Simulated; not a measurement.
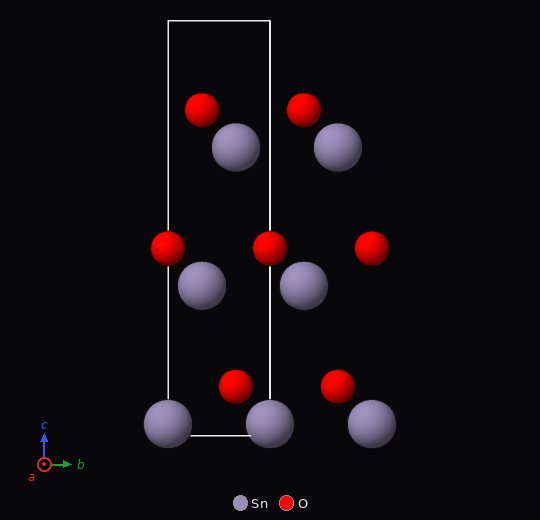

Projection along an edge of the hexagonal mesh, stacking direction c upwards. Every atom sits on one of the three columns of the mesh; call them A, B, C in the order in which they first turn up. The sequence starts with the first layer at or above the cell's origin.

The compound is SnO (space group R3m, No. 160), taken as the end point of a relaxation with DFT PBEsol, scalar-relativistic, plane waves, PAW; the starting structure was generated, so it need not be a known form of this composition.

**Read off the stacking sequence over one period.**

Sn(A) – O(B) – Sn(C) – O(A) – Sn(B) – O(C) (six layers in 11.72 Å).

Heights of the layers:

```tsv
layer	atoms (column)	height (Å)	to next (Å)
1	Sn(A)	0.33	1.05
2	O(B)	1.38	2.85
3	Sn(C)	4.23	1.05
4	O(A)	5.29	2.85
5	Sn(B)	8.14	1.05
6	O(C)	9.19	2.85
```

Cost: the PBEsol cell relaxation behind this (2 atoms in its input) took 99 s of wall time on one thread of AMD EPYC 9R45 (Zen 5), with a peak memory of 0.48 GiB. The host was shared with other jobs. The program was a development build.
